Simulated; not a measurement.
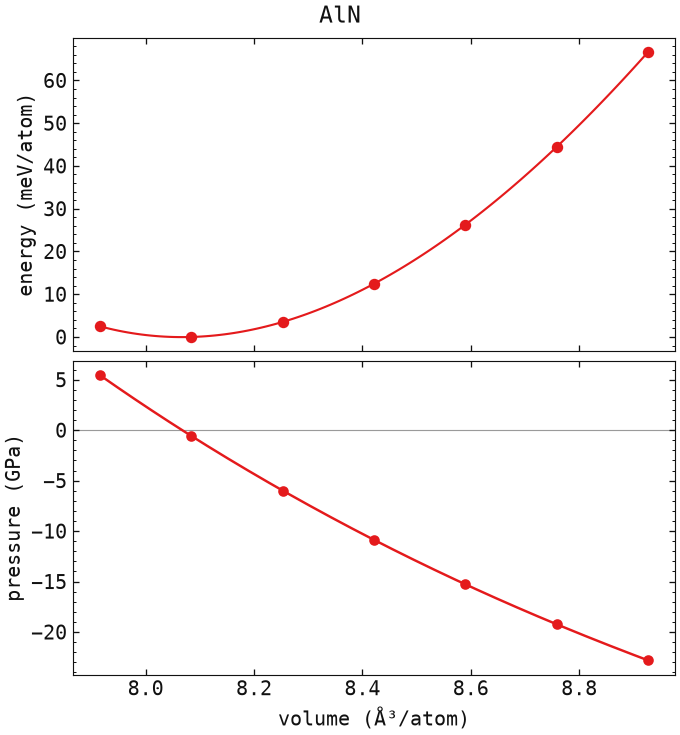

Figure. Energy and pressure against volume for AlN, space group Fm-3m (No. 225).

A third-order Birch–Murnaghan fit gives V0 = 8.07 Å³/atom, B0 = 276 GPa and B′ = 4.0. The energy is 2.52 meV/atom at volume 7.9161 Å³/atom and 66.55 meV/atom at 8.9267 Å³/atom; the lowest computed point is at volume 8.0845 Å³/atom (0.03 meV/atom), in a single well. The pressure falls from 5.43 GPa at volume 7.9161 Å³/atom to −22.80 GPa at 8.9267 Å³/atom, and changes sign near 8.07 Å³/atom.

Method: all-electron LAPW DFT, no spin polarisation; energies at scaled volumes of the given cell, shape and fractions fixed, counted from the fit's minimum, third-order Birch-Murnaghan fit. Level: LDA.

- k mesh: 11×11×11
- occupations: Fermi–Dirac
- smearing width: 0.05 eV
- potentials: all electron LAPW, scalar relativistic
- program settings: basis error eV/atom 0.001

Cell as given: a = 2.877 Å, b = 2.877 Å, c = 2.877 Å, α = 60.00°, β = 60.00°, γ = 60.00°; 2 atoms.

Timing: the LDA equation of state behind this (2 atoms in its input) needed 21 s (wall time) on one thread of Intel Xeon 6975P-C (Granite Rapids). The host was shared, so the time is rough. The program was a development build.
